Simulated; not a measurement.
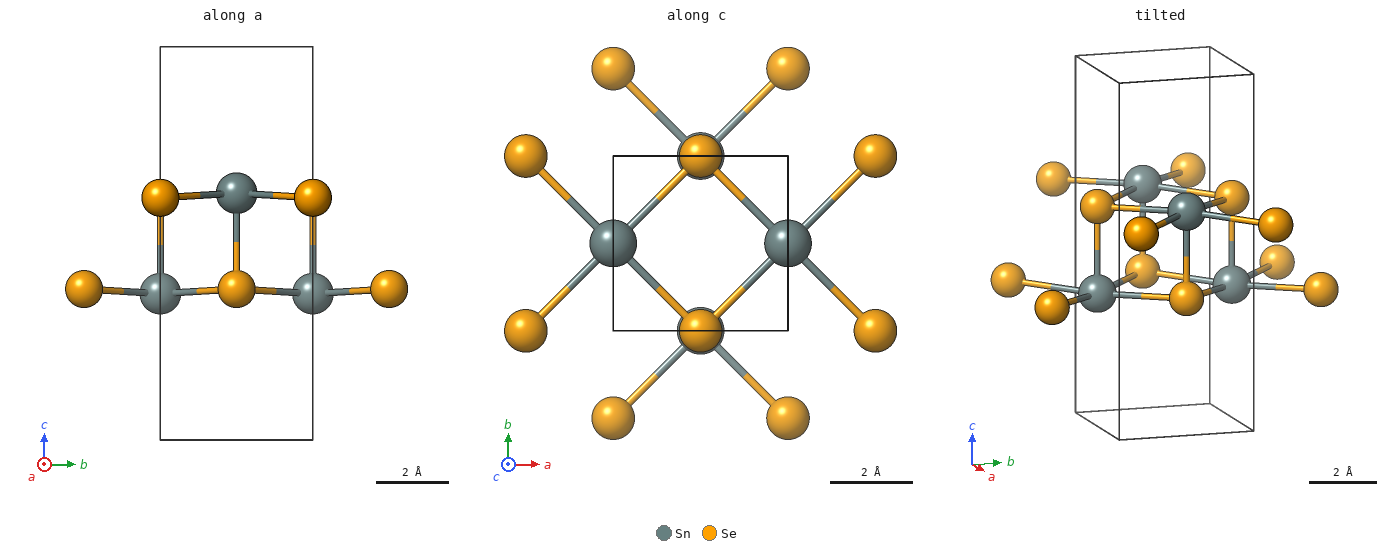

This ball-and-stick model is shown along the a axis, along the c axis and slightly off an axis. The edges of the simulation cell are marked. Some neighbours outside the box are added.

Characterise what is shown.

The solid is SnSe. Atoms per cell: 4 (2 Sn, 2 Se). The coordination shell of Sn holds five Se in a distorted square pyramidal arrangement at about 2.7 to 3.0 Å. The neighbours of Se are five Sn in a distorted square pyramidal arrangement at about 2.7 to 3.0 Å. The bonds build SnSe layers parallel to (001).

The structure comes from a structure listed in the Materials Project. The cell was then strained or its atoms displaced on purpose. An electronic-structure calculation with the program was run on it.

Time and hardware: the LDA single point behind this (4 atoms in its input) took 33 s of wall time on one thread of Intel Xeon at 2.5 GHz (Skylake/Cascade Lake), with a peak memory of 0.5 GiB. The host was shared with other jobs. The program was a development build.
